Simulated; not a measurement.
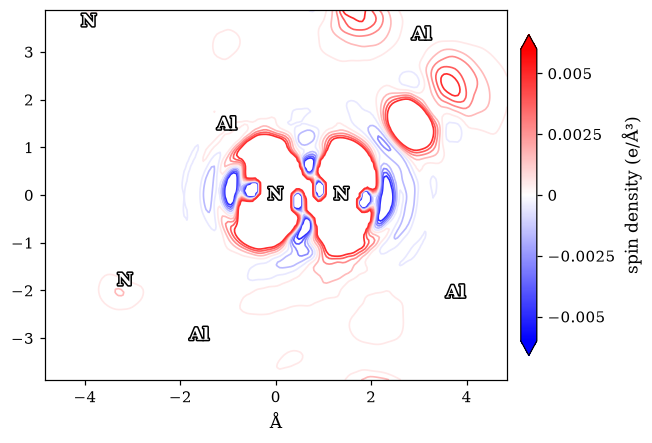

Figure. Interstitial N in AlN (48-site supercell, relaxed). Spin density (up less down): a map on a plane through the defect site (centre) and two of its neighbours; periodic copies of the defect may show near the edges.

Host space group P6_3/mmc; k mesh 2×2×2, Gaussian smearing of 0.05 eV; spin-polarised. The N atom has relaxed 1.2 Å away from where it was put; distances are from its end position. The host cell comes from a database of computed structures, not from a measurement. Periodic copies of the defect are only 7.1 Å apart, so its states may overlap. The defect started at one place with small seeded moments; other sites and spin states weren't tried.

Method: DFT PBE, scalar-relativistic, plane waves, PAW.

In a PAW calculation such maps are meaningful between the atoms, not at the nuclei.

How large is the moment, and where does it sit?

The supercell carries 1.0 μB. The unpaired spin is localised: about 95 % of it stands above the even share that like atoms far from the site hold, and about 70 % lies on the two atoms within 1.7 Å of the site, out of 49. The largest shares are on the N atom at the site (35 %), one N atom 1.4 Å from the site (35 %), one N atom 2.5 Å from the site (under 10 %) and one N atom 3.6 Å from the site (under 10 %). Shares are sums over atomic cells sized by the Bader volumes, so neighbours' cells catch the tails of the central atom's orbitals, and their own moments can be near zero or opposite.

Run times: 3.8 min (neutral defect) and 5.2 s (perfect supercell), on 4 threads of Arm Neoverse V1 (shared host).
